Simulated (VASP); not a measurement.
**SnS: dielectric calculation**

The run: dielectric calculation of SnS (F-43m, 2 atoms in the cell). Method and program: Kohn-Sham DFT of a periodic cell, PBE, VASP PAW PBE potentials, recommended (VASP 6.6.1).

The structure derives from a Materials Project entry. The run did not end well. It belongs to a series of runs on one base structure; here: grid = ENCUT=800 k=10x10x10 EDIFF=1e-08 PREC=Accurate LREAL=False SIGMA=0.01.

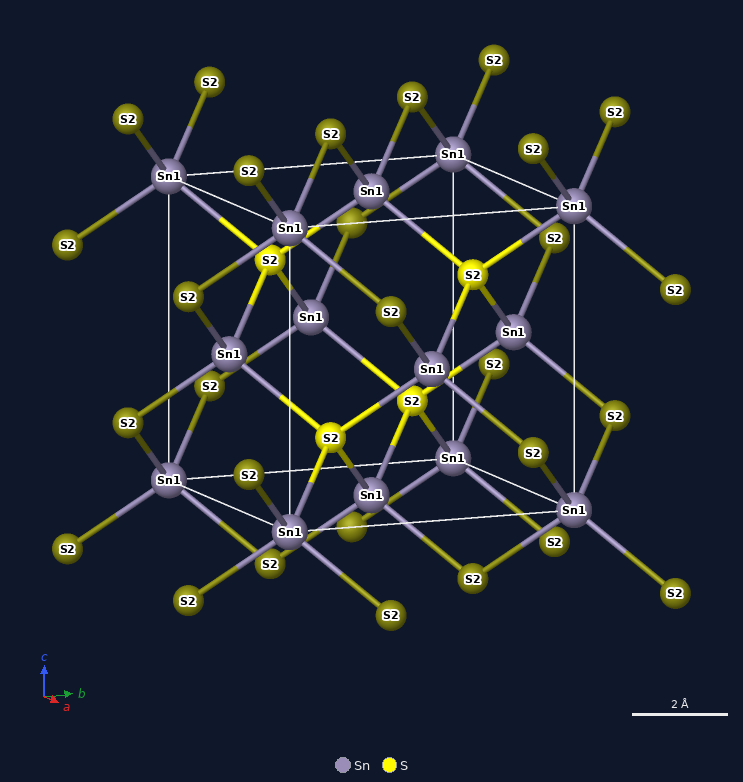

Fig. 1: The structure (ball-and-stick view of the cell 4 times as large as that of the calculation, set on its symmetry axes, seen slightly off an axis; neighbours outside the cell are drawn fainter; atoms are numbered from 1 in the order of the input). Near neighbours in the crystal (not all of them lie inside the picture): Sn has 4 S at 2.83 Å; S has 4 Sn at 2.83 Å.

### INCAR
```
SYSTEM = SnS
ALGO = Normal
EDIFF = 1E-8
ENCUT = 800
GGA = PE
ISIF = 2
ISMEAR = 0
LASPH = .True.
LCHARG = .False.
LEPSILON = .True.
LREAL = .False.
LWAVE = .False.
NELM = 100
PREC = Accurate
SIGMA = 0.01
```

### KPOINTS
```
k-points
0
Gamma
  10 10 10
  0 0 0
```

### POSCAR
```
SnS
1.0
    0.0000000000      3.2651420000      3.2651420000
    3.2651420000      0.0000000000      3.2651420000
    3.2651420000      3.2651420000      0.0000000000
Sn S
1 1
Direct
    0.0000000000      0.0000000000      0.0000000000
    0.2500000000      0.2500000000      0.2500000000
```

Hardware: 1 thread of Intel Xeon (Granite Rapids), 64 GiB of memory available, shared host.

Launched with:
```bash
cat potpaw_PBE.64/Sn_d/POTCAR potpaw_PBE.64/S/POTCAR > POTCAR
mpirun -np 1 vasp_std > vasp.out
```

### OSZICAR
```
N       E                     dE             d eps       ncg     rms          rms(c)
DAV:   1     0.151303094180E+03    0.15130E+03   -0.12324E+04  1316   0.211E+03
DAV:   2     0.841186907469E+01   -0.14289E+03   -0.14030E+03  1370   0.436E+02
DAV:   3    -0.836292879041E+01   -0.16775E+02   -0.16349E+02  1706   0.122E+02
DAV:   4    -0.888025925853E+01   -0.51733E+00   -0.51701E+00  1412   0.239E+01
DAV:   5    -0.889644515621E+01   -0.16186E-01   -0.16185E-01  2006   0.422E+00    0.581E+00
DAV:   6    -0.830388165719E+01    0.59256E+00   -0.19974E+00  1866   0.781E+00    0.420E+00
DAV:   7    -0.830579783197E+01   -0.19162E-02   -0.14774E-01  1430   0.200E+00    0.213E+00
DAV:   8    -0.830778844261E+01   -0.19906E-02   -0.15846E-02  1442   0.145E+00    0.159E-01
DAV:   9    -0.830828591742E+01   -0.49747E-03   -0.38065E-03  1662   0.462E-01    0.131E-01
DAV:  10    -0.830896903059E+01   -0.68311E-03   -0.85602E-04  1394   0.215E-01    0.406E-02
[... 120 further cycles ...]
RMM:   1    -0.461404567128E+00   -0.46140E+00    0.25735E+00  6101   0.103E+01
RMM:   2    -0.187109222765E+01   -0.14097E+01   -0.21415E-01  9398   0.255E+00    0.214E+00
RMM:   3    -0.172474068935E+01    0.14635E+00   -0.19917E-01  7985   0.272E+00    0.995E-01
RMM:   4    -0.175443006156E+01   -0.29689E-01   -0.17477E-01  8861   0.279E+00    0.379E-01
RMM:   5    -0.178306544253E+01   -0.28635E-01   -0.26604E-02  8415   0.808E-01    0.697E-02
RMM:   6    -0.179174311482E+01   -0.86777E-02   -0.31844E-03  9546   0.354E-01    0.283E-02
RMM:   7    -0.179270130243E+01   -0.95819E-03   -0.29732E-04  9337   0.103E-01    0.106E-02
RMM:   8    -0.179410849674E+01   -0.14072E-02   -0.99367E-05  8827   0.356E-02    0.413E-03
RMM:   9    -0.179393851477E+01    0.16998E-03   -0.58861E-05  9404   0.122E-02    0.126E-03
RMM:  10    -0.179396332274E+01   -0.24808E-04   -0.23799E-05  9272   0.414E-03    0.382E-04
```

### Parts of OUTCAR
```
SYSTEM = SnS
   EDIFF = 1E-8
   ENCUT = 800
   GGA = PE
   ISIF = 2
   ISMEAR = 0
   LASPH = .True.
   LEPSILON = .True.
   LREAL = .False.
   NELM = 100
   PREC = Accurate

 Found     47 irreducible k-points:

 Following reciprocal coordinates:
            Coordinates               Weight
  0.000000  0.000000  0.000000      1.000000
  0.100000  0.000000  0.000000      8.000000
  0.200000  0.000000  0.000000      8.000000
  0.300000  0.000000  0.000000      8.000000
  0.400000  0.000000  0.000000      8.000000
  0.500000  0.000000  0.000000      4.000000
   k-points           NKPTS =     47   k-points in BZ     NKDIM =     47   number of bands    NBANDS=     14
   number of dos      NEDOS =    301   number of ions     NIONS =      2
   total plane-waves  NPLWV = 110592
   dimension x,y,z NGX =    48 NGY =   48 NGZ =   48
   dimension x,y,z NGXF=    96 NGYF=   96 NGZF=   96
   ions per type =               1   1
   NGX,Y,Z   is equivalent  to a cutoff of  17.28, 17.28, 17.28 a.u.
   NGXF,Y,Z  is equivalent  to a cutoff of  34.56, 34.56, 34.56 a.u.
 SYSTEM =  SnS
   PREC   = accura    normal or accurate (medium, high low for compatibility)
   ISTART =      0    job   : 0-new  1-cont  2-samecut
   ICHARG =      2    charge: 1-file 2-atom 10-const
   ISPIN  =      1    spin polarized calculation?
   LNONCOLLINEAR =      F non collinear calculations
   LSORBIT =      F    spin-orbit coupling
   LASPH  =      T    aspherical Exc in radial PAW
   ENCUT  =  800.0 eV  58.80 Ry    7.67 a.u.  10.65 10.65 10.65*2*pi/ulx,y,z
   NELM   =    100;   NELMIN=  2; NELMDL= -5     # of ELM steps
   EDIFF  = 0.1E-07   stopping-criterion for ELM
   LREAL  =      F    real-space projection
   EDIFFG = 0.1E-06   stopping-criterion for IOM
   NSW    =      0    number of steps for IOM
   IBRION =     -1    ionic relax: 0-MD 1-quasi-New 2-CG
   NFREE  =      0    steps in history (QN), initial steepest desc. (CG)
   ISIF   =      2    stress and relaxation
   ISYM   =      2    0-nonsym 1-usesym 2-fastsym
   POTIM  = 0.5000    time-step for ionic-motion
   TEBEG  =    0.0;   TEEND  =   0.0 temperature during run
   PSTRESS=    0.0 pullay stress
   NELECT =      20.0000    total number of electrons
   NUPDOWN=      -1.0000    fix difference up-down
   EMIN   =  10.00;   EMAX   =-10.00  energy-range for DOS
   EFERMI =   0.00;   METHOD = LEGACY
   ISMEAR =     0;   SIGMA  =   0.01  broadening in eV -4-tet -1-fermi 0-gaus
   EFERMI_NEDOS =   21; number of points for ismear=-14 and -15
   IALGO  =     38    algorithm
   IMIX   =      4    mixing-type and parameters
     AMIX     =   0.40;   BMIX     =  1.00
     AMIX_MAG =   1.60;   BMIX_MAG =  1.00
  volume/ion in A,a.u.               =      34.81       234.91
  Fermi-wavevector in a.u.,A,eV,Ry     =   1.080205  2.041291 15.875854  1.166842
  Thomas-Fermi vector in A             =   2.216190
   LORBIT       =      0    0 simple, 1 ext, 2 COOP (PROOUT), +10 PAW based schemes
   GGA     = PE    functional components
   LHFCALC =     F    Hartree Fock is set to
   AEXX    =    0.0000 exact exchange contribution
   IVDW    =     0    specifies the selected vdW correction
   LEPSILON=     T    determine dielectric tensor
   LRPA    =     F    only Hartree local field effects (RPA)
 non-spin polarized calculation
 Gauss-broadening in eV      SIGMA  =   0.01
  energy-cutoff  :      800.00
  volume of cell :       69.62
 maximum number of plane-waves:      3600
 NGX is ok and might be reduce to    48
   NGX = 21   NGY = 21   NGZ = 21

--------------------------------------- Ionic step        1  -------------------------------------------

 number of electron      20.0000000 magnetization

 E-fermi :   3.3880     XC(G=0):  -7.9307     alpha+bet : -8.1311

 val. band max:        3.3466113717   @ k =  -0.3000   0.5000   0.2000
 cond. band min:       3.5800914962   @ k =   0.5000   0.5000   0.0000
 fundamental gap:      0.2334801245
 Fermi energy:         3.3879981964

 k-point     1 :       0.0000    0.0000    0.0000
  band No.  band energies     occupation
      1     -18.2718      2.00000
      2     -18.2718      2.00000
      3     -18.2718      2.00000
      4     -18.2595      2.00000
      5     -18.2595      2.00000
      6      -9.5781      2.00000
      7      -1.5965      2.00000
      8       1.0179      2.00000
      9       1.0179      2.00000
     10       1.0179      2.00000
     11       5.2078      0.00000
     12       5.2078      0.00000
     13       5.2078      0.00000
     14       8.8442      0.00000

 k-point     2 :       0.1000    0.0000    0.0000
  band No.  band energies     occupation
      1     -18.2721      2.00000
      2     -18.2714      2.00000
      3     -18.2714      2.00000
      4     -18.2595      2.00000
      5     -18.2595      2.00000
      6      -9.5337      2.00000
      7      -1.8601      2.00000
      8       0.9639      2.00000
      9       0.9639      2.00000
     10       1.1686      2.00000
     11       5.1516      0.00000
     12       5.3051      0.00000
     13       5.3051      0.00000
     14       9.2549      0.00000

 k-point     3 :       0.2000    0.0000    0.0000
  band No.  band energies     occupation
      1     -18.2730      2.00000
      2     -18.2704      2.00000
      3     -18.2704      2.00000
      4     -18.2593      2.00000
      5     -18.2593      2.00000
      6      -9.4117      2.00000
      7      -2.4370      2.00000
      8       0.8332      2.00000
      9       0.8332      2.00000
     10       1.3836      2.00000
     11       5.2385      0.00000
     12       5.5318      0.00000
     13       5.5318      0.00000
     14      10.0115      0.00000

 k-point     4 :       0.3000    0.0000    0.0000
  band No.  band energies     occupation
      1     -18.2741      2.00000
      2     -18.2694      2.00000
      3     -18.2694      2.00000
      4     -18.2588      2.00000
      5     -18.2588      2.00000
      6      -9.2465      2.00000
      7      -3.0403      2.00000
      8       0.6886      2.00000
      9       0.6886      2.00000
     10       1.4368      2.00000
     11       5.6855      0.00000
     12       5.7487      0.00000
     13       5.7487      0.00000
     14      10.2134      0.00000

 k-point     5 :       0.4000    0.0000    0.0000
  band No.  band energies     occupation
      1     -18.2750      2.00000
      2     -18.2687      2.00000
      3     -18.2687      2.00000
      4     -18.2583      2.00000
      5     -18.2583      2.00000
      6      -9.0984      2.00000
      7      -3.4869      2.00000
      8       0.5824      2.00000
      9       0.5824      2.00000
     10       1.3907      2.00000
     11       5.8678      0.00000
     12       5.8678      0.00000
     13       6.2855      0.00000
     14      10.1929      0.00000

 k-point     6 :       0.5000    0.0000    0.0000
  band No.  band energies     occupation
      1     -18.2753      2.00000
      2     -18.2686      2.00000
      3     -18.2686      2.00000
      4     -18.2580      2.00000
      5     -18.2580      2.00000
      6      -9.0377      2.00000
      7      -3.6525      2.00000
      8       0.5440      2.00000
      9       0.5440      2.00000
     10       1.3616      2.00000
     11       5.8999      0.00000
     12       5.8999      0.00000
     13       6.5818      0.00000
     14      10.2849      0.00000

 [... further k-points ...]

  FORCE on cell =-STRESS in cart. coord.  units (eV):
  Direction    XX          YY          ZZ          XY          YZ          ZX
  --------------------------------------------------------------------------------------
  -------------------------------------------------------------------------------------
  Total       -0.0267062     -0.0267062     -0.0267062      0.0000000     -0.0000000      0.0000000
  in kB       -0.6145905     -0.6145905     -0.6145905      0.0000000     -0.0000000      0.0000000
  external PRESSURE =      -0.6145905 kB  Pullay stress =       0.0000000 kB

 VOLUME and BASIS-vectors are now :
 -----------------------------------------------------------------------------
  energy-cutoff  :      800.00
  volume of cell :       69.62
      direct lattice vectors                 reciprocal lattice vectors
     0.000000000  3.265142000  3.265142000    -0.153132697  0.153132697  0.153132697
     3.265142000  0.000000000  3.265142000     0.153132697 -0.153132697  0.153132697
     3.265142000  3.265142000  0.000000000     0.153132697  0.153132697 -0.153132697

 POSITION                                       TOTAL-FORCE (eV/Angst)
 -----------------------------------------------------------------------------------
      0.00000      0.00000      0.00000         0.000000      0.000000     -0.000000
      1.63257      1.63257      1.63257        -0.000000     -0.000000      0.000000
 -----------------------------------------------------------------------------------
    total drift:                               -0.000000     -0.000000      0.000000

  FREE ENERGIE OF THE ION-ELECTRON SYSTEM (eV)
  ---------------------------------------------------
  free  energy   TOTEN  =        -8.3091016428 eV

  energy  without entropy=       -8.3091016428  energy(sigma->0) =       -8.30910164

[... ionic steps 2 to 2 ...]

--------------------------------------- Ionic step        3  -------------------------------------------

------------------------ aborting loop because EDIFF is reached ----------------------------------------

 HEAD OF MICROSCOPIC STATIC DIELECTRIC TENSOR (INDEPENDENT PARTICLE, excluding Hartree and local field effects)
 ------------------------------------------------------
          10.777119     0.000000     0.000000
           0.000000    10.777119    -0.000000
          -0.000000     0.000000    10.777119
 ------------------------------------------------------

--------------------------------------- Ionic step        1  -------------------------------------------

 Free energy of the ion-electron system (eV)
  ---------------------------------------------------
  ---------------------------------------------------
  free energy    TOTEN  =        -1.79385803 eV

  energy without entropy =       -1.79385803

------------------------ aborting loop because EDIFF is reached ----------------------------------------

--------------------------------------- Ionic step        2  -------------------------------------------

------------------------ aborting loop because EDIFF is reached ----------------------------------------

 PIEZOELECTRIC TENSOR FIELD DIRECTION 2  (e Angst)
 -----------------------------------------------------------------------------
     0.00651  0.00000 -4.88052           ( -0.00000  0.00000 -0.03932)
     0.00000 -0.01051  0.00000           (  0.00000 -0.00000  0.00000)
    -4.88052  0.00000  0.00651           ( -0.03932  0.00000 -0.00000)

 PIEZOELECTRIC TENSOR FIELD DIRECTION 2  (C/m^2)
 -----------------------------------------------------------------------------
     0.00150  0.00000 -1.12316
     0.00000 -0.00242  0.00000
    -1.12316  0.00000  0.00150

--------------------------------------- Ionic step        3  -------------------------------------------

 Free energy of the ion-electron system (eV)
  ---------------------------------------------------
  ---------------------------------------------------
  free energy    TOTEN  =        -1.79396332 eV

  energy without entropy =       -1.79396332
```

### Outcome

```json
{"quantity": "outcome", "value": "stopped at the time limit"}
{"quantity": "space group (tolerance 0.01 Å)", "value": "F-43m (216)"}
{"quantity": "wall time", "value": "18 min"}
```

### Diagnosis

Settings chosen away from the usual ones: grid = ENCUT=800 k=10x10x10 EDIFF=1e-08 PREC=Accurate LREAL=False SIGMA=0.01. The run was cut off by its time limit, so the output is incomplete.
